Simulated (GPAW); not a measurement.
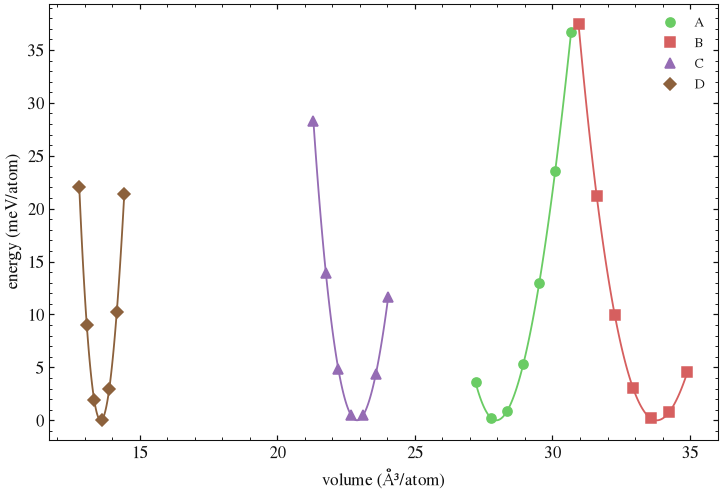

The picture above shows the energy against volume, with one curve for each compound, for AlAs, BAs, CdSe and CdTe (all in space group F-43m (No. 216)). The labels are replaced by letters.

Computed with GPAW 26.7.0: PAW DFT in plane waves, on a grid or in atomic orbitals, no spin polarisation; energies at scaled volumes of the given cell, shape and fractions fixed, counted from the fit's minimum, third-order Birch-Murnaghan fit. Level: SOGGA.

- occupations: Fermi–Dirac
- smearing width: 0.05 eV
- potentials: PAW data sets made by gpaw setup for the functional

Q: Which letter stands for which compound?

A: A: CdSe; B: CdTe; C: AlAs; D: BAs.

Time and hardware: 4 timed runs behind this (SOGGA equation of state; inputs of 2 atoms) took 26 to 70 s of wall time each, on one thread of various AMD EPYC and Intel Xeon processors. The hosts were shared, so the times are rough.
